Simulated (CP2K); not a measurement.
# SnSeS: 6 runs along one coordinate

System: SnSeS (3 atoms in the cell).
Method: Kohn-Sham DFT of a periodic cell, PBE, GTH-PBE with UZH-TZVP basis, no spin polarisation (CP2K 2026.2).

The 6 runs differ only in the geometry, by an even scaling of the cell at fixed fractional positions. The structure derives from a Materials Project entry.

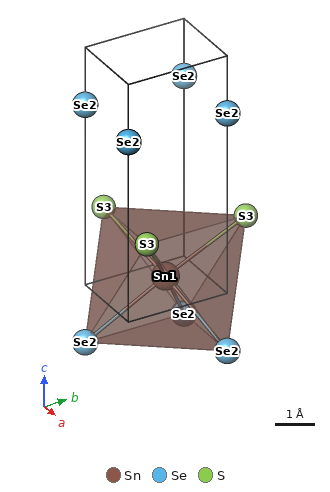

Figure 1. The structure of run 4 (polyhedral view of the cell of the calculation, seen slightly off an axis; polyhedra are completed across the faces of the cell; atoms are numbered from 1 in the order of the input). An atom can appear more than once, as a periodic image.

### Input of run 4
```
&GLOBAL
  PROJECT snses_eos
  RUN_TYPE ENERGY_FORCE
  PRINT_LEVEL LOW
&END GLOBAL
&FORCE_EVAL
  METHOD QS
  STRESS_TENSOR ANALYTICAL
  &DFT
    BASIS_SET_FILE_NAME BASIS_MOLOPT_UZH
    POTENTIAL_FILE_NAME POTENTIAL_UZH
    WFN_RESTART_FILE_NAME previous-RESTART.kp
    &MGRID
      CUTOFF 450
      REL_CUTOFF 60
      NGRIDS 5
    &END MGRID
    &QS
      METHOD GPW
      EPS_DEFAULT 1.0E-10
    &END QS
    &KPOINTS
      SCHEME MONKHORST-PACK 8 8 4
      GAMMA_CENTERED T
      SYMMETRY T
      SYMMETRY_BACKEND SPGLIB
    &END KPOINTS
    &SCF
      SCF_GUESS RESTART
      EPS_SCF 1.0E-6
      MAX_SCF 100
      ADDED_MOS 12
      CHOLESKY OFF
      EPS_EIGVAL 1.0E-7
      &DIAGONALIZATION ON
        ALGORITHM STANDARD
      &END DIAGONALIZATION
      &MIXING ON
        METHOD BROYDEN_MIXING
        ALPHA 0.4
        BETA 1.5
        NBUFFER 8
      &END MIXING
      &SMEAR ON
        METHOD FERMI_DIRAC
        ELECTRONIC_TEMPERATURE 580.23
      &END SMEAR
    &END SCF
    &XC
      &XC_FUNCTIONAL PBE
      &END XC_FUNCTIONAL
    &END XC
    &PRINT
      &KPOINTS ON
      &END KPOINTS
      &MULLIKEN ON
      &END MULLIKEN
      &MO ON
        ENERGIES T
        OCCUPATION_NUMBERS T
        &EACH
          QS_SCF 0
        &END EACH
        ADD_LAST NUMERIC
      &END MO
    &END PRINT
  &END DFT
  &SUBSYS
    &CELL
      A 3.7851054404 0.0000000000 0.0000000000
      B -1.8925527202 3.2779974674 0.0000000000
      C 0.0000000000 0.0000000000 6.4061720993
      PERIODIC XYZ
    &END CELL
    &COORD
      Sn  -0.0000000002 2.1853316450 0.0489819762
      Se  0.0000000000 0.0000000000 4.8540232238
      S   1.8925527204 1.0926658224 1.5031733054
    &END COORD
    &KIND Sn
      BASIS_SET TZVP-MOLOPT-PBE-GTH-q4
      POTENTIAL GTH-PBE-q4
    &END KIND
    &KIND Se
      BASIS_SET TZVP-MOLOPT-PBE-GTH-q6
      POTENTIAL GTH-PBE-q6
    &END KIND
    &KIND S
      BASIS_SET TZVP-MOLOPT-PBE-GTH-q6
      POTENTIAL GTH-PBE-q6
    &END KIND
    &PRINT
      &ATOMIC_COORDINATES ON
      &END ATOMIC_COORDINATES
      &CELL ON
      &END CELL
      &SYMMETRY ON
      &END SYMMETRY
    &END PRINT
  &END SUBSYS
  &PRINT
    &FORCES ON
    &END FORCES
    &STRESS_TENSOR ON
    &END STRESS_TENSOR
  &END PRINT
&END FORCE_EVAL
```

Command:
```bash
OMP_NUM_THREADS=1 cp2k.psmp -i snses_eos.inp -o snses_eos.out
```

Run 2 differs from it as follows:
```diff
-      A 3.7851054404 0.0000000000 0.0000000000
-      B -1.8925527202 3.2779974674 0.0000000000
-      C 0.0000000000 0.0000000000 6.4061720993
+      A 3.7093829301 0.0000000000 0.0000000000
+      B -1.8546914651 3.2124198498 0.0000000000
+      C 0.0000000000 0.0000000000 6.2780141284
-      Sn  -0.0000000002 2.1853316450 0.0489819762
-      Se  0.0000000000 0.0000000000 4.8540232238
-      S   1.8925527204 1.0926658224 1.5031733054
+      Sn  -0.0000000002 2.1416132333 0.0480020727
+      Se  0.0000000000 0.0000000000 4.7569165964
+      S   1.8546914652 1.0708066165 1.4731017373
```

### Results, with one run withheld

| run | volume per atom (Å³) | free energy per atom, from the lowest run given (meV) | pressure (GPa) | gap on the mesh (eV) |
| --- | --- | --- | --- | --- |
| 1 | 24.417 | 67.54 | 8.41 | 1.10 |
| 2 | 24.936 | ? | ? | ? |
| 3 | 25.456 | 25.20 | 4.78 | 1.03 |
| 4 | 26.495 | 4.06 | 1.85 | 0.96 |
| 5 | 27.015 | 0.12 | 0.61 | 0.92 |
| 6 | 27.534 | 0.00 | −0.51 | 0.89 |

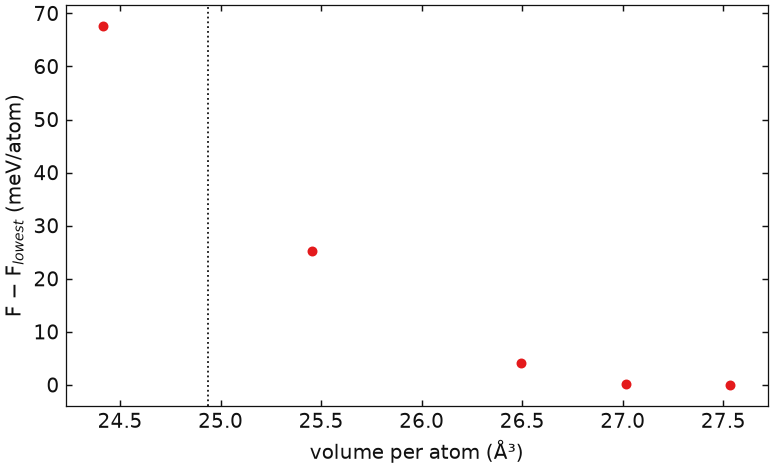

Figure 2. Free energy per atom of the runs given; the dotted line marks run 2.

Estimate the energy of run 2 from the others.

A cubic polynomial in V^(−2/3) (the Birch–Murnaghan form), fitted to the 5 runs given, misses them by under 0.01 meV per atom. With x = V^(−2/3) − 0.11353 Å⁻², it reads F = 9.1456 + 5979.7 x + 9.4539e+05 x² + 2.5981e+06 x³ (meV per atom). At run 2 it gives 43.44 meV per atom, and the run itself gives 43.43. The slope of the fit gives a pressure −dF/dV of 6.50 GPa there, and the run prints 6.50 GPa. The fit has its minimum at 27.289 Å³ per atom, where V d²F/dV² gives 58.5 GPa. Cell shape and fractional positions are held, so this is the stiffness under even scaling; the relaxed bulk modulus wasn't computed and can be far lower in a crystal of layers, chains or molecules like this one. The gap on the mesh goes, without turning, from 1.10 eV in run 1 to 0.89 eV in run 6; run 2 has 1.06 eV. These are gaps of this functional on this mesh, which can miss the band edges; they aren't the measured gap.

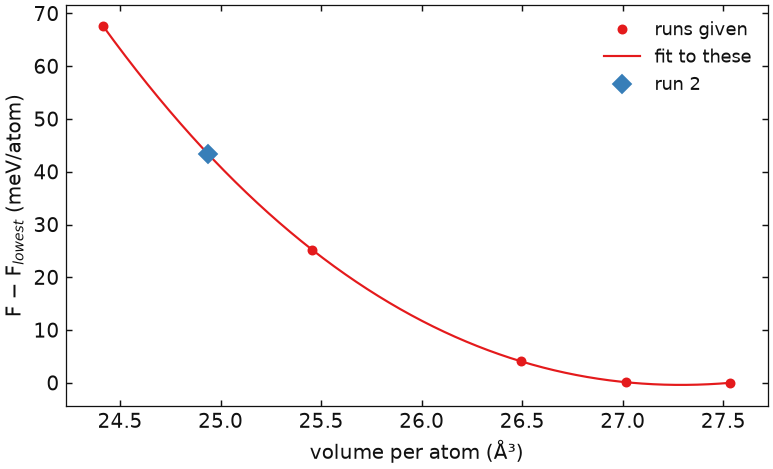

Figure 3. The fit and the withheld run.

### Some lines of the output (run 2)
```
[...]
 CELL| Volume [angstrom^3]:                                            74.809415
 CELL_REF| Volume [angstrom^3]:                                        74.809415
                        Smear method:                                FERMI_DIRAC
  Step     Update method      Time    Convergence         Total energy    Change
  Fermi energy:                                                 0.14221292867482
  Total energy:                                               -23.15984729305696
  Total energy (extrapolated to T->0):                        -23.15984724220770
 MO| E(Fermi):            0.142213 a.u.          3.869811 eV
```

Timing: 6 timed runs behind this (PBE single point; inputs of 3 atoms) needed 11 to 14 s of wall time each (median 13 s), on one thread of Arm Neoverse V2. The hosts were shared, so the times are rough.
